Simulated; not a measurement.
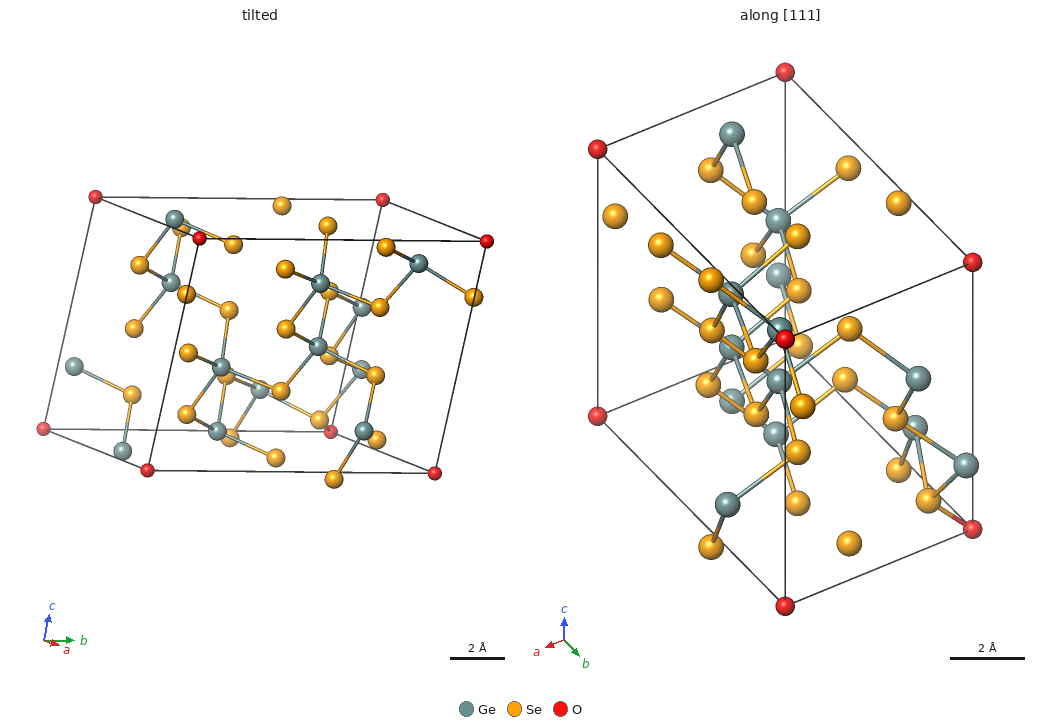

The figure gives a ball-and-stick picture of the atoms, viewed slightly off an axis and along [111]. The lines enclose the simulation cell; boundary atoms appear with their images.

Caption:

- The solid is Ge₁₀Se₂₀O.
- The space group is P1: only translations remain.
- Cell content: 10 Ge, 20 Se, 1 O, that is 1 formula unit.
- Ge is linked to four Se in a distorted tetrahedral arrangement at about 2.4 to 2.6 Å. The O atoms are each bonded to one Se at about 1.7 Å.
- The bonds build a three-dimensional framework.

The model was built from a structure listed in the Materials Project, repeated into a supercell with a point defect put in. The atoms were relaxed in a fixed cell with the program, DFT PBE, scalar-relativistic, plane waves, PAW.

Timing: the PBE relaxation behind this (31 atoms in its input) took 27 min on 4 threads of Intel Xeon at 2.5 GHz (Skylake/Cascade Lake), with a peak memory of 5 GiB. The host was shared, and the program was a development build.
